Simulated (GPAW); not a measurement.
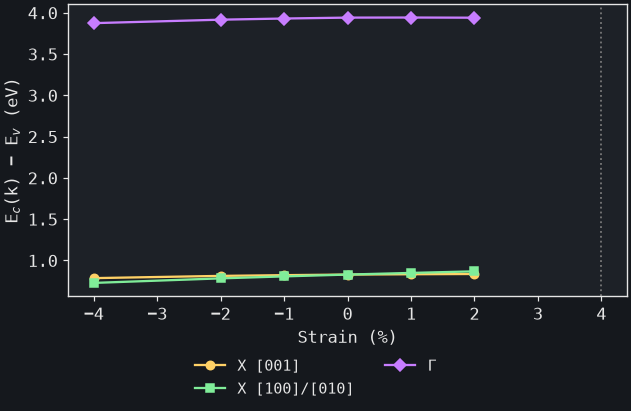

Lowest conduction level at each named k point, counted from the valence-band top at R. One run is left out (dotted line).

System: CsCl-type CsAu, space group Pm-3m, 2 atoms in the cell; unstrained, cubic a = 4.258 Å. The cell is strained along z by the value listed, with the other lengths fixed. The atoms keep their fractional positions. Points keep the names of the unstrained cell; those that the strain makes unlike carry their directions on the cubic axes x, y, z. GPAW 26.7.0; PBEsol, PAW data sets generated in the run's folder for this functional, no spin polarisation, no spin-orbit coupling, 6×6×6 k mesh, 600 eV cutoff.

| strain | X [001] (eV) | X [100]/[010] (eV) | Γ (eV) |
| --- | --- | --- | --- |
| −4 % | 0.79 | 0.73 | 3.87 |
| −2 % | 0.81 | 0.78 | 3.92 |
| −1 % | 0.82 | 0.81 | 3.93 |
| 0 % | 0.83 | 0.83 | 3.94 |
| +1 % | 0.83 | 0.85 | 3.94 |
| +2 % | 0.84 | 0.87 | 3.94 |

Q: Fill in the row for +4 %.

A: Fits through the other points give 0.86 eV at X [001] (a straight line), 0.92 eV at X [100]/[010] (a straight line) and 3.92 eV at Γ (a parabola). The run itself gives 0.83, 0.90 and 3.93 eV, within 0.03 eV of the estimates.

Q: How does the strain split the X points of the conduction band?

A: Unstrained, the X points are equivalent. At −4 % the lowest conduction level is 0.73 eV at X [100]/[010] and 0.79 eV at X [001] above the valence top, a splitting of 0.06 eV, or 15 meV for each 1 % of strain on average.

Spin-orbit coupling is left out, which matters for Au and Cs. LDA, GGA and most meta-GGA functionals understate gaps.

Run times: 7 timed runs behind this (PBEsol band structure; inputs of 2 atoms) needed 88 s to 2.2 min of wall time each (median 1.8 min), on one thread of Arm Neoverse V1. The hosts were shared with other jobs.
